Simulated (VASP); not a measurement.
System: rocksalt MgS, space group Fm-3m, 2 atoms in the primitive cell; cubic a = 5.203 Å. Starting point: PBE, VASP PAW PBE potentials, release 64 (S_GW, Mg_GW), no spin polarisation, no spin-orbit coupling, 4×4×4 k mesh, 450 eV cutoff, Gaussian smearing of 0.01 eV (VASP). Many-body step: G0W0 with GW iterations 1, cutoff of the response function 300 eV, frequency points 50 and empty bands 415.

In PBE the smallest gap over these k points is 2.75 eV, with direct gaps of 3.70 eV at Γ, 4.43 eV at X and 5.12 eV at L.

### What does G0W0 give?

Over the k points that were corrected, the smallest gap goes from 2.75 eV in PBE (Γ to X) to 4.42 eV in G0W0 (Γ to X), a change of +1.67 eV (+61 %). Counted from the valence top, the lowest empty level moves by +1.57 eV at Γ, +1.67 eV at X and +1.49 eV at L; over the 8 points that were corrected the shifts run from +1.49 to +1.69 eV: a spread of 0.20 eV on a mean of 1.61 eV, so one scissor shift describes this level only roughly. Down to 4.8 eV under the top, the filled levels keep their spacing within a few percent.

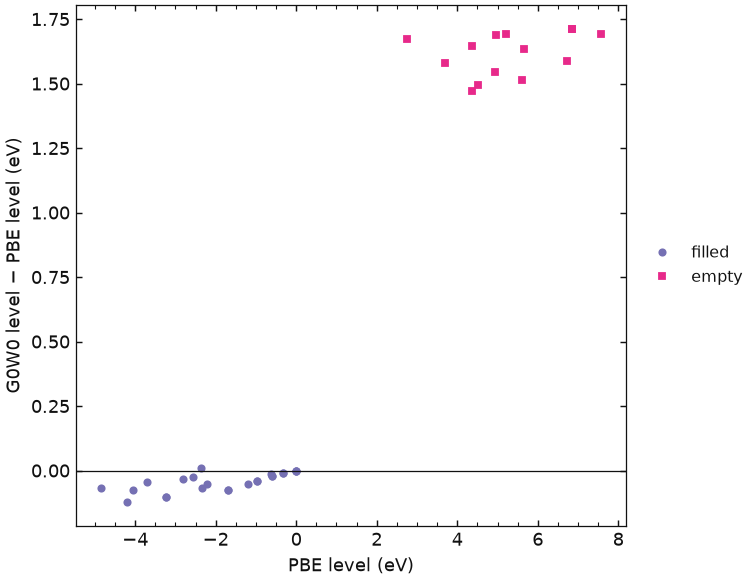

Change of each level from PBE to G0W0 against its PBE energy, both sets counted from their own valence top.

| k point | PBE direct gap (eV) | G0W0 direct gap (eV) |
| --- | --- | --- |
| Γ | 3.70 | 5.27 |
| X | 4.43 | 6.18 |
| L | 5.12 | 6.64 |

The k mesh is coarse (spacing up to 0.52 Å⁻¹), so the values aren't converged. Bands, screening cutoff and mesh are small and nothing is extrapolated, so the quasiparticle values aren't converged. The cell was derived from a database entry in an earlier step, so it needn't be the measured one.

The VASP run behind this (2 atoms in its input) took 4.2 min on one MPI rank of Intel Xeon Platinum 8488C (Sapphire Rapids). Launch command: `mpirun -np 1 vasp_std > vasp.out`. The host was shared with other jobs.
